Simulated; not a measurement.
Input

```
crystal:
  lattice:
    - [1.9871738961, 1.1472953839, 7.6955430334]
    - [-1.9871738961, 1.1472953839, 7.6955430334]
    - [0.0, -2.2945907677, 7.6955430334]
  atoms:
    - { symbol: Sr, position: [0.2236651384, 0.2236651384, 0.2236651384] }
    - { symbol: Sr, position: [0.7763348616, 0.7763348616, 0.7763348616] }
    - { symbol: I, position: [0.0, 0.0, 0.0] }
    - { symbol: "N", position: [0.5, 0.5, 0.5] }
basis:
  ecutwfc: 420
kpoints:
  mp_grid: { grid: [9, 9, 9] }
hamiltonian:
  xc: pbe
  dispersion: d3bj
scf:
  occupations: { method: gaussian, width: 0.02 }
output:
  forces: true
  stress: true
  eigenvalues: true
  write_density: true
  write_potential: true
  elf: true
  volumetric_format: npy
relax:
  adjacent_minimum: "off"
  f_tol: 0.005
  max_steps: 80
  cell: { stress_tol: 0.05 }
```

Launched as:

```sh
dft run input.yaml --threads 4 --pin off --max-ram 9216MiB --backend cpu --events-out ev --progress --plain --runs-dir out
```

Below, planes, directions and counts refer to the conventional cell (a = 3.97 Å, b = 3.97 Å, c = 23.09 Å, α = 90.00°, β = 90.00°, γ = 120.00°).

The fields are those of the relaxed geometry.

Space group R-3m.

Computed with DFT PBE+D3(BJ), scalar-relativistic, plane waves, PAW.

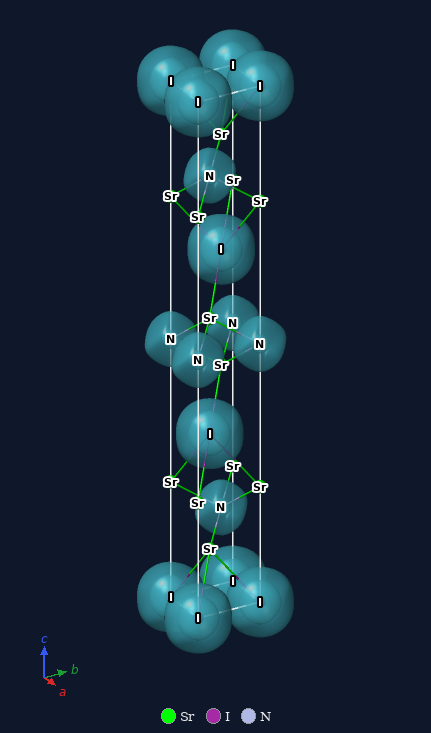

Sr2IN. Isosurface of the electron localisation function at 0.65 (cyan), seen slightly off an axis. Core shells and regions of very low density are left out. Sticks mark near contacts.

Core electrons are frozen (PAW), and the valence fields are smoothed inside the atomic spheres.

Q: Describe the localisation domains.

A: At this value the surface marks out three regions wrapped around I (the valence shell of each) and three regions wrapped around N (the valence shell of each), counted in one cell of 12 atoms. Any copies at cell faces, edges or corners count once.

Values along the shortest contacts:
Sr–N (2.64 Å): the ELF is about 0.10 at the midpoint: a largely ionic contact. Sr–I (3.42 Å): the ELF peaks at about 0.75 in the valence shell of I, 1.3 Å from its nucleus, and drops to about 0.05 between the two atoms; a largely ionic contact.

Timing: the PBE+D3(BJ) cell relaxation behind this (4 atoms in its input) took 12 s of wall time on 4 threads (processor not recorded). The program was a development build.
